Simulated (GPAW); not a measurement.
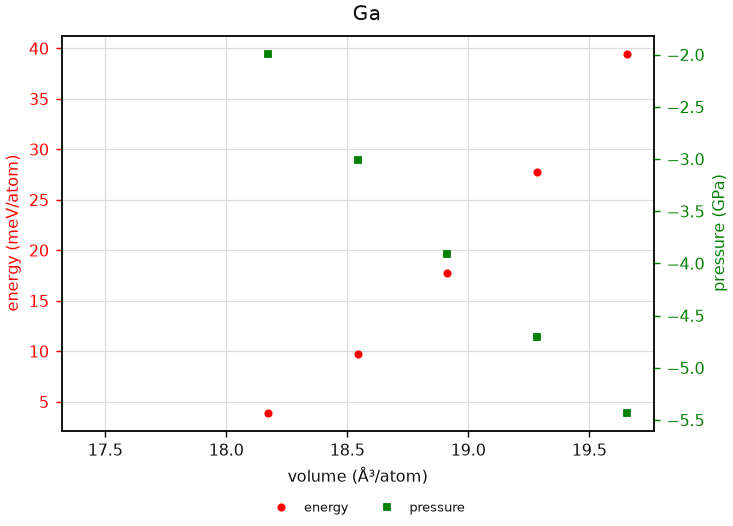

The plot gives the computed energy and pressure against volume for Ga, space group C2/c (No. 15).

Starting cell:
```xyz
2
Lattice="1.3830 -4.0265 0.0000 1.3830 4.0265 0.0000 -0.1174 0.0000 3.3299" Properties=species:S:1:pos:R:3 pbc="T T T"
Ga    1.2949    2.9716    2.4974
Ga    1.3536   -2.9716    0.8325
```

Calculation (GPAW 26.7.0): PAW DFT in plane waves, on a grid or in atomic orbitals, no spin polarisation; energies at scaled volumes of the given cell, shape and fractions fixed, counted from the fit's minimum, third-order Birch-Murnaghan fit. Level: LDA.

k mesh 8×8×7; occupations Fermi–Dirac; smearing width 0.05 eV; potentials GPAW PAW data sets (gpaw data 1.2.1); wave cutoff 600 eV; program settings basis pw.

The points at volume 17.43 Å³/atom and 17.80 Å³/atom are left out of the plot. What values does the calculation give there?

```
volume (Å³/atom)  energy (meV/atom)  pressure (GPa)
           17.43               0.19            0.47
           17.80               0.63           -0.83
```

Caveats: shape and atomic fractions are frozen while scaling, which makes layered, chain and framework solids too stiff.

Timing: the LDA equation of state behind this (2 atoms in its input) took 5.4 min (wall time) on one thread of Intel Xeon Platinum 8375C (Ice Lake). The host was shared with other jobs, which can slow a run.
